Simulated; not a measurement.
Run report: Be, field-gradient calculation

- system: Be (1 atom in the cell)
- method: DFT, PBE, PAW with the program's default frozen-core files, scalar-relativistic, no spin polarisation

The structure derives from a Materials Project entry. Its volume is 1.02 times that of the source entry. It belongs to a series of runs on one base structure; here: volume scaled by 1.02, PAW files. Figures and captions count atoms from 1; the log counts them from 0 in places.

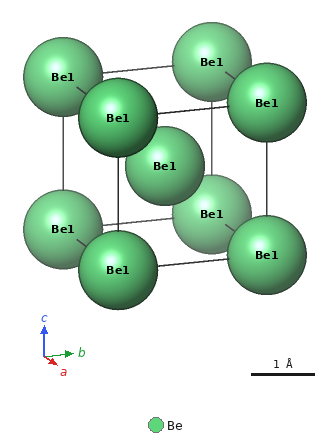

*The input geometry (spheres-only view of the cell 2 times as large as that of the calculation, set on its symmetry axes, seen slightly off an axis; atoms are numbered from 1 in the order of the input).*

## Input
```yaml
crystal:
  lattice:
    - [-1.2614200074, 1.2614200074, 1.2614200074]
    - [1.2614200074, -1.2614200074, 1.2614200074]
    - [1.2614200074, 1.2614200074, -1.2614200074]
  atoms:
    - { symbol: Be, position: [0.0, 0.0, 0.0] }
kpoints:
  mp_grid: { grid: [23, 23, 23] }
scf:
  occupations: { method: fermi_dirac, width: 0.03 }
hamiltonian:
  xc: pbe
  pseudopotentials: { kind: paw }
output:
  forces: true
  stress: true
  eigenvalues: true
  efg: { contact_densities: true }
  write_density: true
  write_potential: true
  elf: true
  volumetric_format: npy
```

Hardware: 1 thread of Intel Xeon (Sapphire Rapids), 64 GiB of memory available, shared host.

Launched with:
```bash
dft run input.yaml --threads 1 --pin off --max-ram 3072MiB --backend cpu --events-out ev --progress --plain --runs-dir out
```

## Output
```
Engine: dft, x86_64-unknown-linux-gnu
Pseudopotentials: kind: paw
Pseudopotential: Be, paw, valence charge 2, recommended cutoff 420 eV (normal), Be.paw
Functional definition: PBE
  parameter kappa = 0.804
  parameter beta = 0.06672455060314922
  exchange = pbe_x(kappa = kappa, mu = beta*pi^2/3)
  correlation = pbe_c(beta = beta)
Crystal: 1 atoms, lattice volume = 8.029 Å³
Basis set: ecut = 420 eV, 141 PW (Γ), exchange–correlation on 30×30×30 points (8 copies of the dense FFT grid, shifted against one another)
Bands: 5, of which v1, the nominal top of the filled ones, is band 1 counted from 1 (0 counted from 0)
Symmetry: 48 space group operations
Space group: Im-3m (ITA 229), of the structure as read, at distance tolerance 2.0e-5 Å
k-points: 364 of 12167
Non-local potential: Be, projectors of the file, l = 0: 2, l = 1: 2, l = 2: 1
PAW form: soft (Blöchl's): semilocal exchange-correlation on the pseudo side does not see the compensation charge
PAW one-centre angular grid: Be, 110 points (default); XC on 64 Gauss nodes
Initial density: superposition of atomic densities (neutral atoms: chi_scale 0, normalization atom), corrected by the library's trained network
Initial wavefunctions: pseudopotential atomic-orbital guess
Functional: x = pbe(κ = 0.804, μ = 0.2195149727645171), c = pbe(β = 0.06672455060314922)
SCF iter   1: F=—  HF=-92.660251 eV  |F-HF|=—  |Δ(HF+E_count)|=         —  Δρ=5.17e-4  dr2=8.81e-6  ethr=1.77e-3  ⟨swp⟩=4.4  Hψ=17345  notcnv=0
preconditioner: auto → none  [insulator: Δε(μ)=0.075 eV  Ē_g=18.674 eV  σ=0.030 eV  W_gap=0.55  n_scr=0 (ndim 8)  ℏωp=18.5 eV  f_vac=0.000  D(μ)=0.19/eV (n_scr^D=0)  ε∞_Penn≈2.0]
SCF iter   2: F=—  HF=-92.660285 eV  |F-HF|=—  |Δ(HF+E_count)|=   3.36e-5  Δρ=2.62e-4  dr2=2.28e-6  ethr=4.41e-7  ⟨swp⟩=1.9  Hψ=5052  notcnv=0
iter 3 did not close the SCF: its close was put off for the readings that it lacked (scf_convergence_deferred on its scf_iter line)
SCF iter   3: F=-92.660271 eV  HF=-92.660271 eV  |F-HF|=9.98e-10  |Δ(HF+E_count)|=   1.38e-5  Δρ=6.48e-6  dr2=1.74e-9  ethr=1.14e-7  ⟨swp⟩=1.1  Hψ=1976  notcnv=0
iter 4 did not close the SCF: its close was put off for the readings that it lacked (scf_convergence_deferred on its scf_iter line)
SCF iter   4: F=-92.660271 eV  HF=-92.660271 eV  |F-HF|=1.90e-11  |Δ(HF+E_count)|=   4.63e-9  Δρ=2.01e-6  dr2=9.37e-11  ethr=8.71e-11  ⟨swp⟩=1.9  Hψ=2254  notcnv=0
iter 5 did not close the SCF: its close was put off for the readings that it lacked (scf_convergence_deferred on its scf_iter line)
SCF iter   5: F=-92.660271 eV  HF=-92.660271 eV  |F-HF|=3.69e-13  |Δ(HF+E_count)|=  2.47e-11  Δρ=2.22e-7  dr2=1.66e-12  ethr=4.69e-12  ⟨swp⟩=2.0  Hψ=2294  notcnv=0
SCF iter   6: F=-92.660271 eV  HF=-92.660271 eV  |F-HF|=2.84e-14  |Δ(HF+E_count)|=  3.27e-13  Δρ=3.30e-8  dr2=3.31e-14  ethr=1.00e-12  ⟨swp⟩=2.9  Hψ=5179  notcnv=0
SCF 1 converged in 6 iterations: F = -92.660271 eV  dr2 = 3.31e-14
  greatest PAW one-centre occupation: 0.344 electrons in one spin orbital (limit 2), on the Be atom at site 0 (counted from 0), in its partial waves of l = 0
```

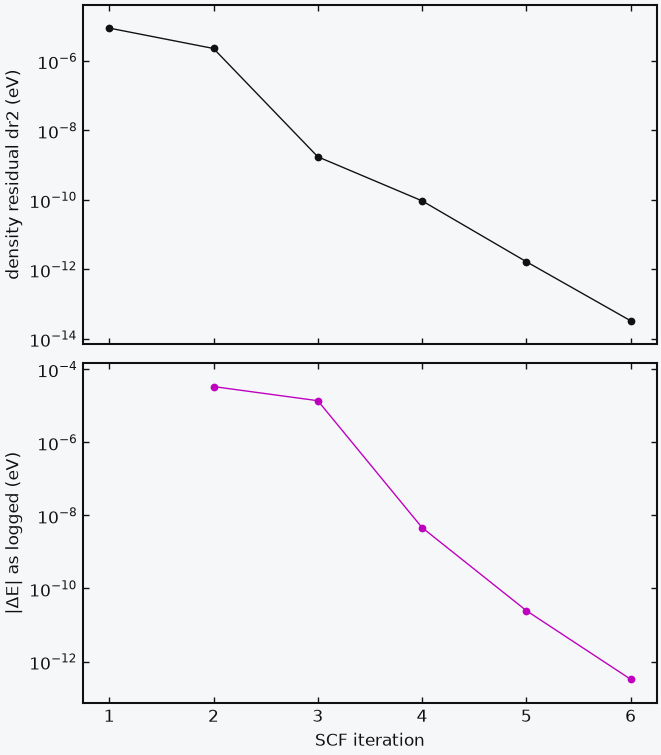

*Convergence of the self-consistent field: density residual dr2 and size of the energy change against the SCF iteration.*

The residual falls at every step.

```
SCF converged after 6 iterations
Free energy (F): -92.660271 eV
Harris-Foulkes:  -92.660271 eV  (|F-HF|=2.84e-14)
Internal energy: -92.659672 eV  (E = F + TS)
E sigma→0 (E₀):  -92.659971 eV
Entropy (-TS):   -0.000599 eV (-0.599 meV/atom)
Fermi energy:    8.881454 eV
--- Per-component energies (eV) ---
  E_band       = 6.043084
  E_kinetic    = 20.937829
  E_local      = 2.916950  (includes V_loc(G=0)·N_el)
  E_nonlocal   = 4.250341
  E_hartree    = 0.018242
  E_xc         = -19.709277
  E_vxc        = -20.711963  (∫ρ·V_xc dr)
  E_paw        = -59.530360  (= ΣΔE_a)
  E_vpaw       = -1.386557  (= ΣTr[D̂ρ^β])
  E_aug_tail   = -0.000001  (compensation charges beyond the density's cutoff)
  E_ewald      = -41.543396
  E_smearing   = -0.000599  (= −TS)
  E_closure    = 0.000000  (closes the sum)
  Σ components = -92.660271   (vs F -92.660271, Δ=0.00e0)
--- Forces (eV/Å), atoms counted from 1 ---
  atom   1  Be     0.00000000    -0.00000000    -0.00000000
  max |Σ_I F_I| component: 1.54e-32 eV/Å
--- Stress (GPa, compression-positive) ---
       -3.193751       0.000000       0.000000
       -0.000000      -3.193751      -0.000000
        0.000000      -0.000000      -3.193751
  P = ⅓ Tr σ = -3.1938 GPa (-31.938 kbar)
--- PAW observables at the nuclei: V_zz in 10²¹ V/m², potentials from the cell's mean, atoms counted from 1 ---
  atom   1  Be V_zz =    +0.000000   η = 0.0000   by run symmetry: forbidden
            electrostatic potential = -242.259920 V   contact ρ = 238.335366 e/Å³
--- Band table (eV; the first three rows and the last of 364) ---
  k-point 0: bands = ["-3.2804", "27.8631", "27.8631", "27.8631", "39.1128"]
  k-point 1: bands = ["-3.2146", "27.5411", "27.5939", "27.7855", "38.2065"]
  k-point 2: bands = ["-3.0171", "26.5564", "26.8962", "27.5608", "36.3839"]
  k-point 363: bands = ["12.3192", "12.7763", "12.7763", "18.5918", "19.0261"]
```

## File rho_z.tsv
```
# z_ang	rho[e/angstrom^3]
# format = dft-planar-average/11
# lattice	-1.261420007	1.261420007	1.261420007
# lattice	1.261420007	-1.261420007	1.261420007
# lattice	1.261420007	1.261420007	-1.261420007
# sites	1
# site	4	0.000000000	0.000000000	0.000000000
0.000000	2.382905e-1
0.145656	2.400239e-1
0.291312	2.443250e-1
0.436969	2.491446e-1
0.582625	2.526665e-1
0.728281	2.542734e-1
0.873937	2.544869e-1
1.019594	2.542581e-1
1.165250	2.542581e-1
1.310906	2.544869e-1
1.456562	2.542734e-1
1.602219	2.526665e-1
1.747875	2.491446e-1
1.893531	2.443250e-1
2.039187	2.400239e-1
```

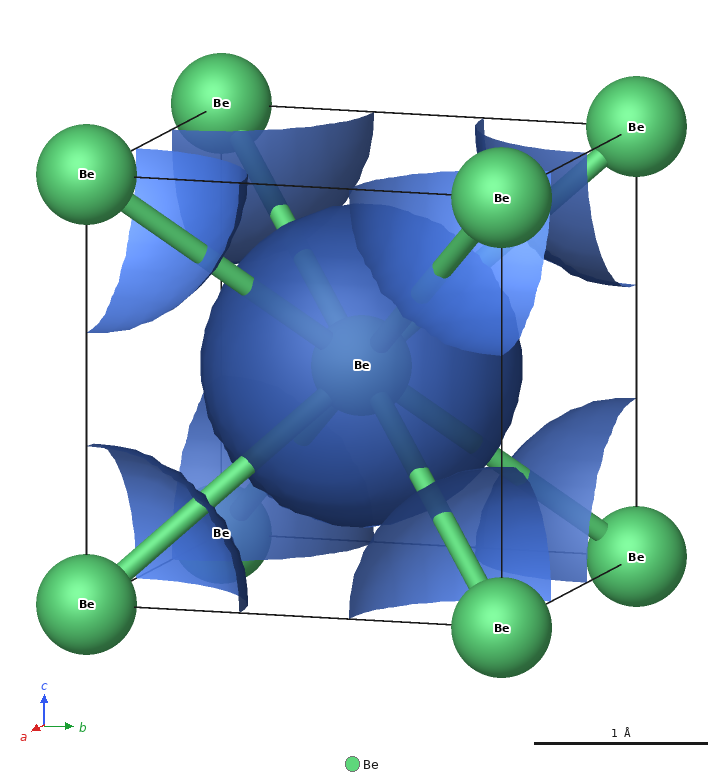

*Isosurface of the electron localisation function at 0.55 (blue), seen slightly off an axis. Core shells and regions of very low density are left out. Sticks mark near contacts. The outline is the cell set on symmetry axes.*

Values along some short contacts: Be–Be (2.18 Å): the ELF is about 0.60 at the midpoint, which marks metallic bonding. The plotted fields are those of the smooth pseudo-waves, so they aren't physical inside the PAW spheres.

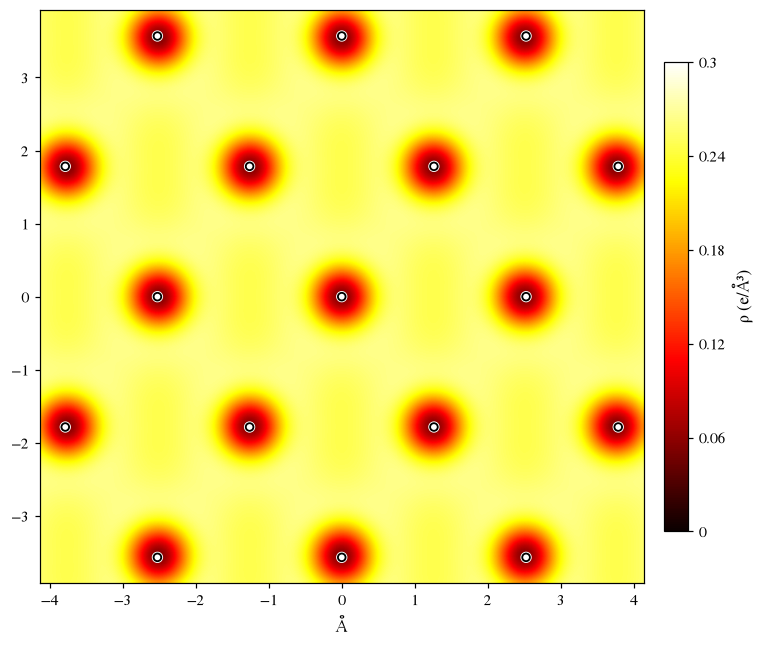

*Valence electron density on the (11̄0) plane of the conventional cell. Circles mark the nuclei in the plane (Be).*

Be–Be (2.18 Å): ρ is about 0.26 e/Å³ halfway. Away from the nuclei the density in this plane falls to 0.25 e/Å³ at its lowest.

## Results in brief

```json
{"quantity": "outcome", "value": "converged"}
{"quantity": "space group (tolerance 0.01 Å)", "value": "Im-3m (229)"}
{"quantity": "electrons treated", "value": "2"}
{"quantity": "free energy", "value": "−92.6603 eV"}
{"quantity": "Fermi energy", "value": "8.881 eV"}
{"quantity": "pressure", "value": "−3.19 GPa"}
{"quantity": "field gradient V_zz (10²¹ V/m²)", "value": "zero at all sites"}
{"quantity": "largest force (length of the vector)", "value": "under 0.001 eV/Å"}
{"quantity": "wall time", "value": "1.6 s"}
{"quantity": "peak memory", "value": "0.35 GiB"}
```
